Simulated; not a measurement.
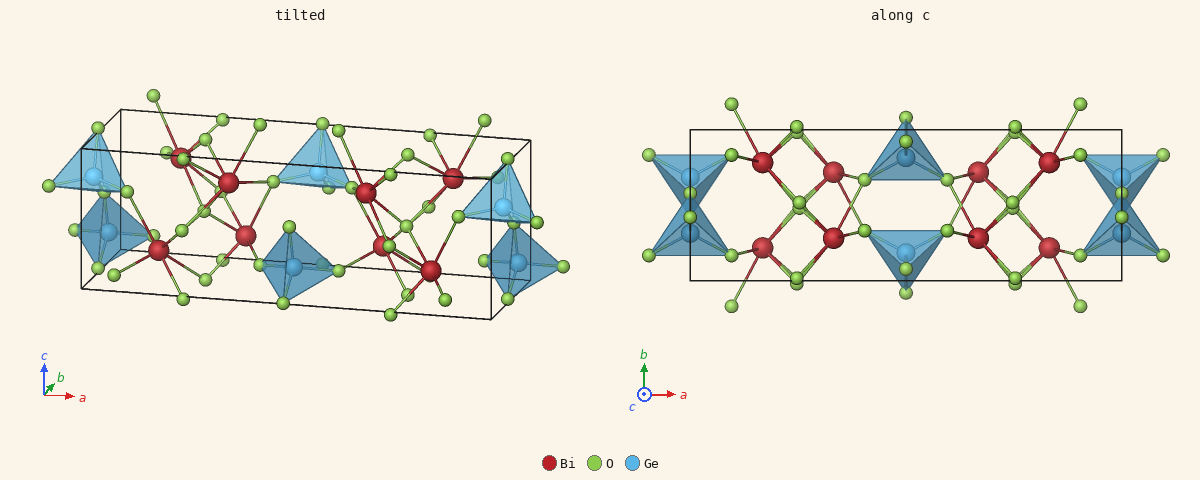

Figure: polyhedral view slightly off an axis and along the c axis. Lines trace the edges of the conventional unit cell. Some atoms of the next cells are drawn as well. Cell: a = 15.73 Å, b = 5.52 Å, c = 5.40 Å, α = 90.00°, β = 90.00°, γ = 90.00°.

The geometry is that of an entry, possibly a prediction, of the Crystallography Open Database, scaled to 101.3 % of the listed volume, without relaxation. It was run through an electronic-structure code as a DFT input.

Give a description of the structure.

Answer. Chemical formula GeBi2O5. Space group: Cmc2_1 (No. 36). Lattice: base-centred orthorhombic. Counting shared atoms by their share gives 4 Ge, 8 Bi, 20 O, or 32 atoms. The polyhedra are GeO4 tetrahedra; they share corners. The Bi atoms are each bonded to six O at about 2.2 to 2.6 Å. Ge is coordinated by four O in a distorted tetrahedral arrangement at about 1.7 to 1.8 Å. O takes three kinds of site: 4a with two Ge in a bent arrangement at about 1.8 Å; 8b with two Bi and one Ge (about 2.5 Å to Bi, 1.7 Å to Ge); 8b with four Bi in a distorted tetrahedral arrangement at about 2.2 to 2.6 Å. The bonds build a three-dimensional framework.

Theory: DFT, PAW plane waves, PBEsol. Numerical settings: plane-wave cutoff 420 eV, k-points about 0.24 Å⁻¹ apart, Fermi-Dirac smearing of 0.049 eV, no spin polarisation.

Is the electronic structure metallic or gapped?

Answer. A semiconductor at this level, with a gap of 2.52 eV on the k-mesh.

What charge does Bader's analysis assign to each element?

Answer. Ge +2.33 e; Bi +1.88 e; O -1.29 to -1.17 e.

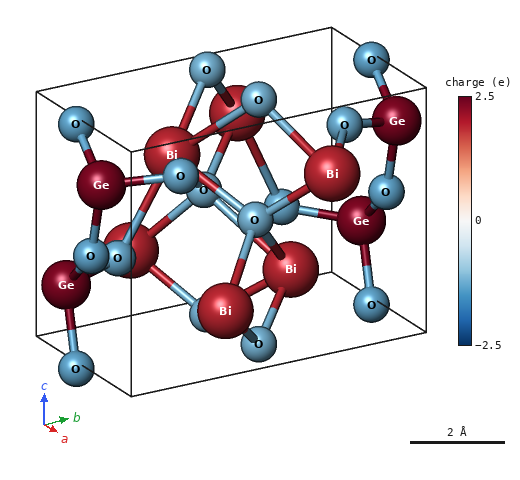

The atoms coloured by those charges. The run's cell of 16 atoms is drawn, so axes and origin can differ from the first picture.

Is the structure relaxed at this level of theory?

Answer. No. The largest force is 0.78 eV/Å, on O. The pressure is 0.4 GPa. The stress isn't hydrostatic: its largest component is 0.9 GPa in size.

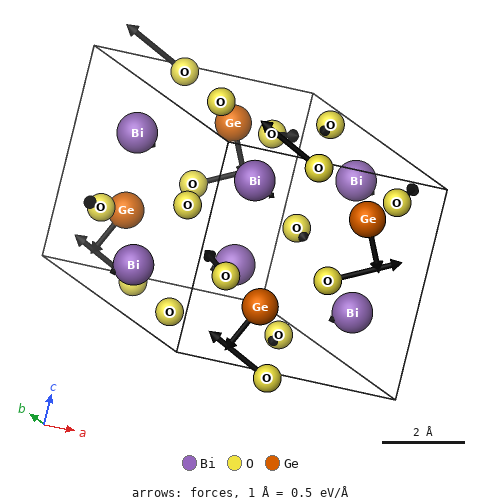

The forces as arrows. The run's cell of 16 atoms is drawn, so axes and origin can differ from the first picture.

The run behind this (16 atoms in its input) took 3.2 min of wall time on one thread (processor not recorded). The program was a development build.
